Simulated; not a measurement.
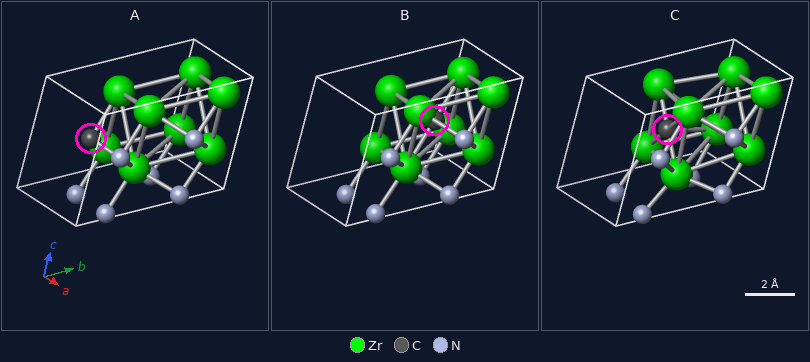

3 geometries from a converged minimum-energy path of a defect cell of composition Zr₈CN₆ (15 atoms in the cell), shuffled. A ball-and-stick model of the reduced simulation cell (origin moved), seen slightly off an axis. The moving atom is ringed, with any periodic copies. Lengths and directions refer to the drawn axes. Bonds to atoms that aren't drawn are left out.

Computed with an electronic-structure code, DFT PBE, scalar-relativistic, plane waves, PAW. Run with plane-wave cutoff 420 eV; k-point mesh 4 × 4 × 4; Gaussian smearing 0.1 eV; 5 movable images; climbing image.

Which frame is the top of the path?

Answer. C. In order along the path, whose images run from 0 to 6: B (image 0, 0.00 eV), C (image 3, +5.06 eV), A (image 6, 0.00 eV). The C atom travels furthest, 3.25 Å from end to end, along −b, on a straight line. At the highest image its nearest neighbour (Zr) is 1.95 Å away, against 2.28 Å at the start, and the surrounding atoms stand up to 0.29 Å off the mean of their end positions.

Limits of the set-up: the periodic images lie only 6.5 Å apart, so the values are limited by the cell's size.

Cost: 3.9 min on 4 threads of Intel(R) Xeon(R) 6975P-C (Granite Rapids) (shared host), peak memory 2.6 GiB.
